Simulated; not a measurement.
**Run report: Ga$_{6}$H$_{3}$N$_{6}$Cl, single-point calculation (part 1 of 2)**

- system: Ga$_{6}$H$_{3}$N$_{6}$Cl (slab, 32 atoms in the cell)
- method: DFT PBE+D3(BJ), scalar-relativistic, plane waves, PAW, no spin polarisation

The structure derives from an entry of the Crystallography Open Database. It belongs to a series of runs on one base structure; here: the slab at its places in the relaxed adsorbed structure. Figures and captions count atoms from 1; the log counts them from 0 in places.

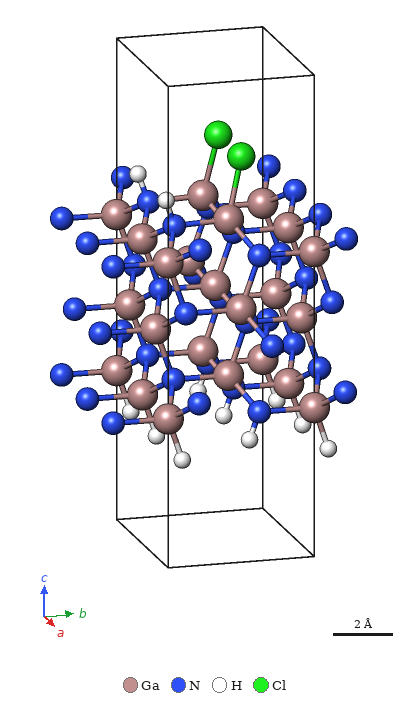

The structure (ball-and-stick view of the cell of the calculation, with the vacuum cut short, seen slightly off an axis; bonded neighbours outside the cell are drawn too).

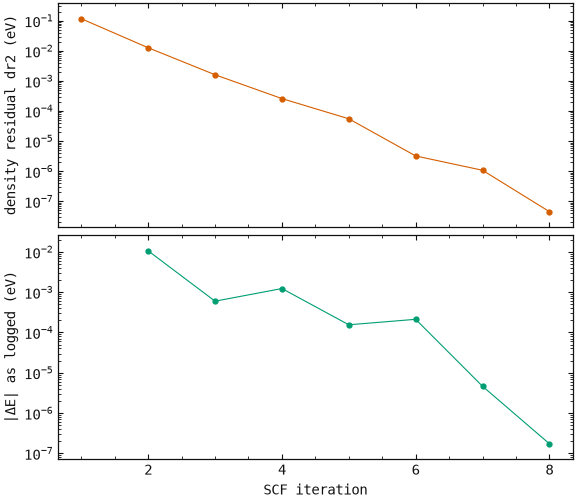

Convergence of the self-consistent field: density residual dr2 and size of the energy change against the SCF iteration. The residual falls at every step.

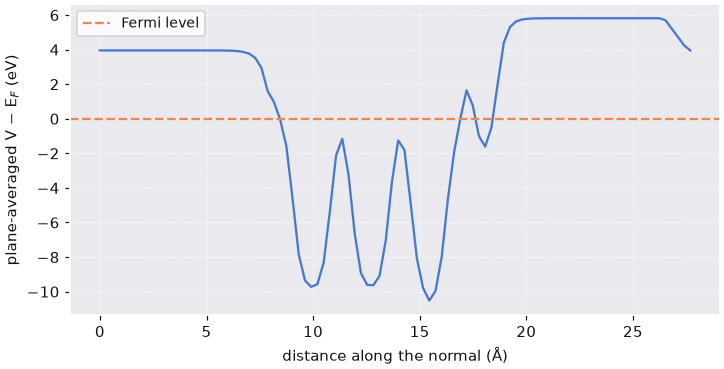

Plane average of the electrostatic potential energy of an electron across the cell, from the Fermi level. The vacuum level lies 5.81 eV above the Fermi level on the upper side and 3.95 eV on the lower.

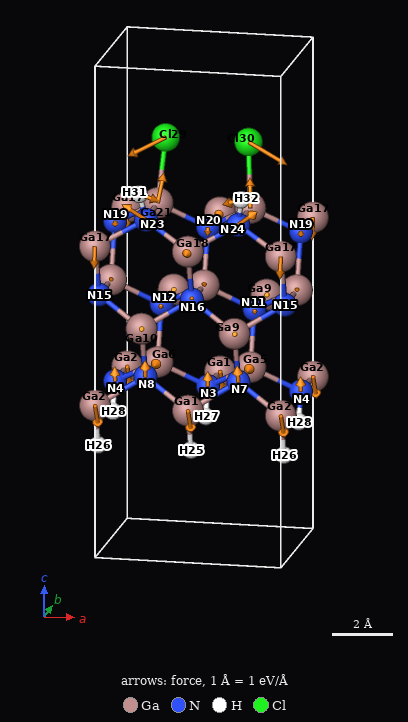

Forces on the atoms as orange arrows (ball-and-stick view of the cell of the calculation, with the vacuum cut short, seen slightly off an axis; atoms are numbered from 1 in the order of the input); the smallest are left out. The largest act on Cl29, Cl30 (1.53 eV/Å); Ga1 (1.13 eV/Å); Ga2 (1.12 eV/Å); N23, N24 (1.08 eV/Å), among others. The geometry is not a stationary point of this energy.

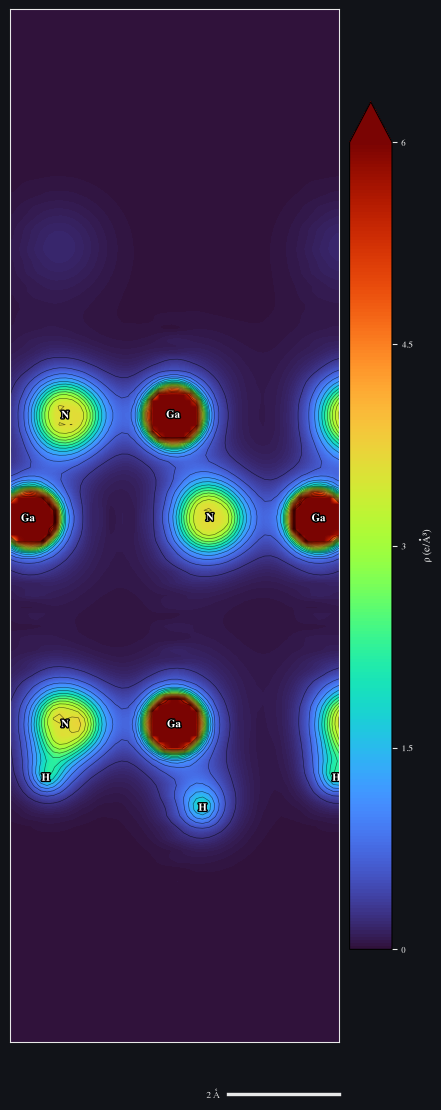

Valence pseudo-density on the (100) plane of the calculation cell, a cut from vacuum to vacuum. Atoms in the plane: Ga, N and H. N–H (1.02 Å): the density is about 2.8 e/Å³ at the midpoint, with its minimum of 2.2 e/Å³ about 0.8 Å from N. Ga–H (1.58 Å): ρ is about 0.9 e/Å³ halfway, with its minimum of 0.78 e/Å³ about 0.9 Å from Ga. Ga–N (1.94 Å): ρ is about 0.77 e/Å³ halfway. Ga–N (1.96 Å): ρ at the midpoint is about 0.74 e/Å³. The density dies away to nearly zero in the vacuum. The fields are those of the smooth PAW valence density.

The input and output of the run follow.

The input
```yaml
crystal:
  lattice:
    - [6.3931260422, 0.0, 0.0]
    - [0.0, 5.2085710337, 0.0]
    - [0.0, 0.0, 27.9809935044]
  atoms:
    - { symbol: Ga, position: [0.5, 0.0008110331, 0.3382223872] }
    - { symbol: Ga, position: [0.0, 0.0008110331, 0.3382223872] }
    - { symbol: "N", position: [0.5, 0.6241889669, 0.3382223872] }
    - { symbol: "N", position: [0.0, 0.6241889669, 0.3382223872] }
    - { symbol: Ga, position: [0.75, 0.5008110331, 0.3712007823] }
    - { symbol: Ga, position: [0.25, 0.5008110331, 0.3712007823] }
    - { symbol: "N", position: [0.75, 0.1241889669, 0.3712007823] }
    - { symbol: "N", position: [0.25, 0.1241889669, 0.3712007823] }
    - { symbol: Ga, position: [0.75, 0.0008110331, 0.4371575727] }
    - { symbol: Ga, position: [0.25, 0.0008110331, 0.4371575727] }
    - { symbol: "N", position: [0.75, 0.6241889669, 0.4371575727] }
    - { symbol: "N", position: [0.25, 0.6241889669, 0.4371575727] }
    - { symbol: Ga, position: [0.0, 0.4982176619, 0.4704798052] }
    - { symbol: Ga, position: [0.5, 0.4982616904, 0.470145599] }
    - { symbol: "N", position: [0.0, 0.1224849457, 0.4703563497] }
    - { symbol: "N", position: [0.5, 0.1227649136, 0.4705462692] }
    - { symbol: Ga, position: [0.0, -0.0005843123, 0.5365915502] }
    - { symbol: Ga, position: [0.5, -0.0021205392, 0.5364429963] }
    - { symbol: "N", position: [0.0, 0.6246352531, 0.537049771] }
    - { symbol: "N", position: [0.5, 0.6244775346, 0.5361039271] }
    - { symbol: Ga, position: [0.2510224356, 0.5012840771, 0.5692470394] }
    - { symbol: Ga, position: [0.7489775644, 0.5012840771, 0.5692470394] }
    - { symbol: "N", position: [0.2518160083, 0.1305690098, 0.5663258338] }
    - { symbol: "N", position: [0.7481839917, 0.1305690098, 0.5663258338] }
    - { symbol: H, position: [0.5, 0.09650622, 0.2846403046] }
    - { symbol: H, position: [0.0, 0.0966536053, 0.2846546526] }
    - { symbol: H, position: [0.5, 0.5568798068, 0.3038329467] }
    - { symbol: H, position: [0.0, 0.5570294033, 0.3038226292] }
    - { symbol: Cl, position: [0.2771426172, 0.5978965678, 0.6464657122] }
    - { symbol: Cl, position: [0.7228573828, 0.5978965678, 0.6464657122] }
    - { symbol: H, position: [0.2263673588, 0.0663411277, 0.601139507] }
    - { symbol: H, position: [0.7736326412, 0.0663411277, 0.601139507] }
basis:
  ecutwfc: 420
kpoints:
  mp_grid: { grid: [3, 3, 1] }
hamiltonian:
  xc: pbe
  dispersion: d3bj
scf:
  occupations: { method: gaussian, width: 0.05 }
output:
  forces: true
  eigenvalues: true
  write_density: true
  volumetric_format: npy
efield:
  axis: 3
  dipole_correction: true
  ramp_width: 0.04
```

Command:
```bash
dft run input.yaml --threads 8 --pin off --max-ram 20480MiB --backend cpu --events-out ev --progress --plain --runs-dir out
```

Output
```
Engine: dft, aarch64-unknown-linux-gnu
Pseudopotentials: kind: paw
Pseudopotential: Ga, paw, valence charge 13, recommended cutoff 420 eV (normal), Ga.paw
Pseudopotential: N, paw, valence charge 5, recommended cutoff 420 eV (normal), N.paw
Pseudopotential: H, paw, valence charge 1, recommended cutoff 420 eV (normal), H.paw
Pseudopotential: Cl, paw, valence charge 7, recommended cutoff 420 eV (normal), Cl.paw
Functional definition: PBE
  parameter kappa = 0.804
  parameter beta = 0.06672455060314922
  exchange = pbe_x(kappa = kappa, mu = beta*pi^2/3)
  correlation = pbe_c(beta = beta)
Crystal: 32 atoms, lattice volume = 931.741 Å³
Basis set: ecut = 420 eV, 18265 PW (Γ), exchange–correlation on 90×72×384 points (8 copies of the dense FFT grid, shifted against one another)
Bands: 150, of which v1, the nominal top of the filled ones, is band 118 counted from 1 (117 counted from 0)
Symmetry: 2 space group operations
Space group: Pm (ITA 6), of the structure as read, at distance tolerance 9.8e-5 Å
k-points: 4 of 9 (time reversal used)
Non-local potential: Ga, projectors of the file, l = 0: 2, l = 1: 2, l = 2: 3, l = 3: 1
Non-local potential: N, projectors of the file, l = 0: 2, l = 1: 2, l = 2: 1
Non-local potential: H, projectors of the file, l = 0: 2, l = 1: 1
Non-local potential: Cl, projectors of the file, l = 0: 2, l = 1: 2, l = 2: 2
PAW form: soft (Blöchl's): semilocal exchange-correlation on the pseudo side does not see the compensation charge
PAW one-centre angular grid: Ga, 590 points (default); XC on 64 Gauss nodes
PAW one-centre angular grid: N, 110 points (default); XC on 64 Gauss nodes
PAW one-centre angular grid: H, 110 points (default); XC on 64 Gauss nodes
PAW one-centre angular grid: Cl, 110 points (default); XC on 64 Gauss nodes
Initial density: superposition of atomic densities (neutral atoms: chi_scale 0, normalization atom), corrected by the library's trained network
Initial wavefunctions: pseudopotential atomic-orbital guess
Functional: x = pbe(κ = 0.804, μ = 0.2195149727645171), c = pbe(β = 0.06672455060314922)
SCF iter   1: F=—  HF=-52277.637743 eV  |F-HF|=—  |Δ(HF+E_count)|=         —  Δρ=1.48e-3  dr2=1.17e-1  ethr=1.77e-3  p=-0.219 e·Å  D=-4.26e-2 V/Å  ΔV_dip=1.19 eV  dr2_dipole=2.05e-2  V_vac-E_F(+/−)=5.29/4.10 eV  ⟨swp⟩=6.2  Hψ=2498  notcnv=0  defer=71
efield: sawtooth ramp at fractional position 0.9456 (placed from the atoms, in the widest stretch of the axis that holds none; the zero of the levels goes with the place), width 0.0400; the density the first Hamiltonian is built on has a dipole p = -0.219 e·Å; the dipole correction subtracts the counter field D = -4.26e-2 V/Å, which shifts the + side's vacuum level by +1.19 eV against the − side's; the planar-averaged density in the ramp window peaks in size at 4.8e-6 e/Å³
preconditioner: auto → Resta (q_TF=auto, 2.170 Å⁻¹)  ε∞=2.3  [insulator: Δε(μ)=1.789 eV  Ē_g=16.218 eV  σ=0.050 eV  W_gap=1.00  n_scr=156 (ndim 8)  ℏωp=18.7 eV  f_vac=0.595  D(μ)=0.00/eV (n_scr^D=0)  ε∞_Penn≈2.3  vacuum switching on, ρ_ref=1.9e-2 e/Å³]
SCF iter   2: F=—  HF=-52277.627096 eV  |F-HF|=—  |Δ(HF+E_count)|=   1.06e-2  Δρ=1.11e-3  dr2=1.27e-2  ethr=4.97e-5  p=-0.335 e·Å  D=-6.50e-2 V/Å  ΔV_dip=1.82 eV  dr2_dipole=4.76e-4  V_vac-E_F(+/−)=5.69/3.87 eV  ⟨swp⟩=2.2  Hψ=894  notcnv=0  defer=106
SCF iter   3: F=—  HF=-52277.626499 eV  |F-HF|=—  |Δ(HF+E_count)|=   5.97e-4  Δρ=4.18e-4  dr2=1.61e-3  ethr=5.40e-6  p=-0.324 e·Å  D=-6.28e-2 V/Å  ΔV_dip=1.76 eV  dr2_dipole=7.26e-5  V_vac-E_F(+/−)=5.70/3.95 eV  ⟨swp⟩=2.0  Hψ=745  notcnv=0  defer=106
SCF iter   4: F=—  HF=-52277.627726 eV  |F-HF|=—  |Δ(HF+E_count)|=   1.23e-3  Δρ=1.72e-4  dr2=2.60e-4  ethr=6.83e-7  p=-0.338 e·Å  D=-6.56e-2 V/Å  ΔV_dip=1.84 eV  dr2_dipole=5.03e-6  V_vac-E_F(+/−)=5.79/3.95 eV  ⟨swp⟩=2.0  Hψ=975  notcnv=0  defer=106
SCF iter   5: F=—  HF=-52277.627882 eV  |F-HF|=—  |Δ(HF+E_count)|=   1.55e-4  Δρ=7.28e-5  dr2=5.54e-5  ethr=1.10e-7  p=-0.343 e·Å  D=-6.66e-2 V/Å  ΔV_dip=1.86 eV  dr2_dipole=1.07e-6  V_vac-E_F(+/−)=5.81/3.95 eV  ⟨swp⟩=2.5  Hψ=972  notcnv=0  defer=106
SCF iter   6: F=—  HF=-52277.628094 eV  |F-HF|=—  |Δ(HF+E_count)|=   2.12e-4  Δρ=2.20e-5  dr2=3.23e-6  ethr=2.35e-8  p=-0.342 e·Å  D=-6.65e-2 V/Å  ΔV_dip=1.86 eV  dr2_dipole=5.10e-10  V_vac-E_F(+/−)=5.81/3.95 eV  ⟨swp⟩=2.0  Hψ=791  notcnv=0  defer=106
SCF iter   7: F=—  HF=-52277.628099 eV  |F-HF|=—  |Δ(HF+E_count)|=   4.62e-6  Δρ=1.07e-5  dr2=1.08e-6  ethr=1.37e-9  p=-0.342 e·Å  D=-6.65e-2 V/Å  ΔV_dip=1.86 eV  dr2_dipole=1.07e-8  V_vac-E_F(+/−)=5.81/3.95 eV  ⟨swp⟩=3.0  Hψ=1025  notcnv=0  defer=106
SCF iter   8: F=-52277.628099 eV  HF=-52277.628099 eV  |F-HF|=7.01e-8  |Δ(HF+E_count)|=   1.73e-7  Δρ=2.25e-6  dr2=4.56e-8  ethr=4.24e-11  p=-0.342 e·Å  D=-6.65e-2 V/Å  ΔV_dip=1.86 eV  dr2_dipole=3.29e-9  V_vac-E_F(+/−)=5.81/3.95 eV  ⟨swp⟩=19.5  Hψ=4427  notcnv=0
SCF 1 converged in 8 iterations: F = -52277.628099 eV  dr2 = 4.56e-8
  greatest PAW one-centre occupation: 0.995 electrons in one spin orbital (limit 2), on the Ga atom at site 17 (counted from 0), in its partial waves of l = 2
SCF converged after 8 iterations
Free energy (F): -52277.628099 eV
Harris-Foulkes:  -52277.628099 eV  (|F-HF|=7.01e-8)
Internal energy: -52277.628099 eV  (E = F + TS)
E sigma→0 (E₀):  -52277.628099 eV
Fermi energy:    0.609252 eV
Dipole field:    D = -0.066464 V/Å  (p = -0.342233 e·Å, saw-weighted, corrected)
Work function:   Φ+ = 5.8140 eV   Φ− = 3.9543 eV
Levels:          The Fermi level and band energies are counted from a zero that moves with the ramp; work functions are not
--- Per-component energies (eV) ---
  E_band       = -2569.044038
  E_kinetic    = 3369.981584
  E_local      = -342827.290379  (includes V_loc(G=0)·N_el)
  E_nonlocal   = 5757.009641
  E_hartree    = 169147.687958
  E_xc         = -1810.848589
  E_vxc        = -1918.974387  (∫ρ·V_xc dr)
  E_paw        = -26765.139373  (= ΣΔE_a)
  E_vpaw       = -5244.286384  (= ΣTr[D̂ρ^β])
  E_aug_tail   = -0.006722  (compensation charges beyond the density's cutoff)
  E_efield     = 0.011373  (sawtooth field / dipole correction)
  E_vefield    = -0.818435  (∫n·V_field dr)
  E_ewald      = 140856.391275
  E_disp       = -5.424867  (pairwise vdW)
  E_smearing   = -0.000000  (= −TS)
  E_closure    = -0.000000  (closes the sum)
  Σ components = -52277.628099   (vs F -52277.628099, Δ=0.00e0)
```

The PBE+D3(BJ) single point behind this (32 atoms in its input) took 13 s of wall time on 8 threads of Arm Neoverse V2, with a peak memory of 2.5 GiB. The host was shared, so the time is rough. The program was a development build.
